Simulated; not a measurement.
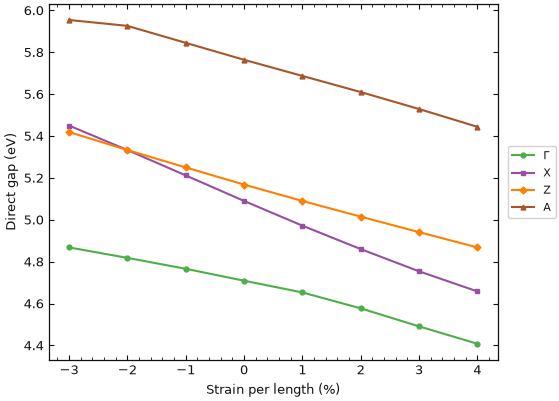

Direct gap at each named k point. The names follow the standardised cell of this lattice; in reduced coordinates of the cell that was run, X is (0, 0.5, 0), Z is (0, 0, 0.5) and A is (0.5, 0.5, 0.5).

System: ZrO₂, space group P4_2/nmc, 6 atoms in the cell, relaxed with r2SCAN; unstrained, a = 3.601 Å, c = 5.227 Å (tetragonal axes). All lengths are scaled by the strain listed, and the atoms are relaxed again with r2SCAN. Points keep the names and reduced coordinates of the unstrained primitive cell. Method: r2SCAN, built-in PAW set, no spin polarisation, no spin-orbit coupling, 8×8×6 k mesh, 500 eV cutoff, fixed occupations.

How does each gap move from −3 % to +4 %?

Answer. Γ falls by 0.46 eV, X falls by 0.79 eV, Z falls by 0.55 eV and A falls by 0.51 eV.

How fast do these gaps move with strain?

Answer. Straight lines through the points have slopes of −65 at Γ, −114 at X, −79 at Z and −75 at A (meV for each 1 % of strain). The points bend away from straight lines by up to 0.03 eV, so these are means over the range.

The values:
```
strain  Γ (eV)  X (eV)  Z (eV)  A (eV)
  −3 %    4.87    5.45    5.42    5.95
  −2 %    4.82    5.33    5.33    5.93
  −1 %    4.77    5.21    5.25    5.84
   0 %    4.71    5.09    5.17    5.76
  +1 %    4.65    4.97    5.09    5.69
  +2 %    4.58    4.86    5.02    5.61
  +3 %    4.49    4.75    4.94    5.53
  +4 %    4.41    4.66    4.87    5.44
```

The smallest gap over all k points computed is 4.64, 4.66, 4.67, 4.60, 4.49, 4.38, 4.28 and 4.17 eV in turn; it lies up to 0.24 eV under the lowest value plotted. The PAW data sets were made with another functional. LDA, GGA and most meta-GGA functionals understate gaps. The usual form of ZrO2 is monoclinic.

Timing: 8 timed runs behind this (r2SCAN single point; inputs of 6 atoms) needed 5.2 to 6.9 s of wall time each (median 6.2 s), on 2 threads of AMD EPYC 7R13 (Zen 3). Launch command: `dft run input.yaml --threads 2 --pin off --max-ram 18432MiB --backend cpu --events-out ev --progress --plain --runs-dir out`. The hosts were shared, so the times are rough. The program was a development build.
